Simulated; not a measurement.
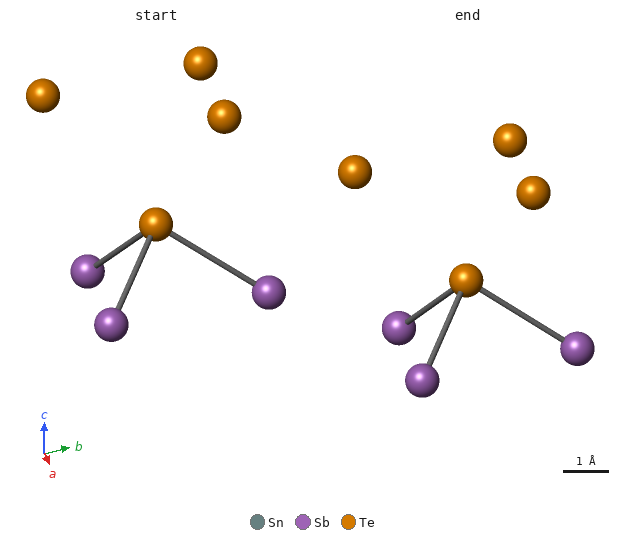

The structure of a crystal of SnSb2Te4 (set up in R-3m) before (left) and after (right) a relaxation, at one scale.

The picture is a ball-and-stick view of the atoms within 4.2 Å of the atom that moves most (axes of the conventional cell (3 times the calculation's cell)), seen from a free direction. Lengths and directions refer to the drawn axes.

Case: relaxed again under DFT PBEsol, scalar-relativistic, plane waves, PAW.

All numbers below come from DFT PBEsol, scalar-relativistic, plane waves, PAW.

Input
```yaml
crystal:
  lattice:
    - [2.1947384508, 1.2671328354, 14.1874399384]
    - [-2.1947384508, 1.2671328354, 14.1874399384]
    - [0.0, -2.5342656708, 14.1874399384]
  atoms:
    - { symbol: Sn, position: [0.0, 0.0, 0.0] }
    - { symbol: Sb, position: [0.4249139992, 0.4249139992, 0.4249139992] }
    - { symbol: Sb, position: [0.5750860008, 0.5750860008, 0.5750860008] }
    - { symbol: Te, position: [0.1306364901, 0.1306364901, 0.1306364901] }
    - { symbol: Te, position: [0.8693635099, 0.8693635099, 0.8693635099] }
    - { symbol: Te, position: [0.2883837316, 0.2883837316, 0.2883837316] }
    - { symbol: Te, position: [0.7116162684, 0.7116162684, 0.7116162684] }
basis:
  ecutwfc: 420
kpoints:
  mp_grid: { grid: [12, 12, 12] }
hamiltonian:
  xc: pbesol
scf:
  occupations: { method: gaussian, width: 0.02 }
output:
  forces: true
  stress: true
  eigenvalues: true
relax:
  adjacent_minimum: "off"
  f_tol: 0.005
  max_steps: 50
  cell: { stress_tol: 0.05 }
```

Launched with:
```bash
dft run input.yaml --threads 2 --pin off --max-ram 5120MiB --backend cpu --events-out ev --progress --plain --runs-dir out
```

Question: What changed between the two?

Answer: The run was cut off at its time limit before it had confirmed the relaxation, so the last structure need not be the relaxed one. The largest moves relative to the cell, 0.17 Å, are those of Te4 and Te5. Te4 goes along +c. Largest moves by element: Te 0.17 Å, Sb 0.09 Å. Sn stays in place. Cell: a = b 4.389 → 4.321 Å (−1.6 %), c 42.562 → 40.724 Å (−4.3 %). Volume −7.3 %. Among the contacts that change: Te4–Te5 3.979 → 3.597 Å, Sb2–Te4 3.031 → 3.002 Å. The space group stays R-3m (No. 166). The energy falls by 18.0 meV per atom in 6 geometry steps. Largest force component: 0.12 eV/Å at the start, 0.001 eV/Å at the end. The pressure goes from −2.31 to 0.00 GPa. The run took 8.6 min on 2 threads of Arm Neoverse V2, with other jobs on the host, peak memory 1.9 GiB.
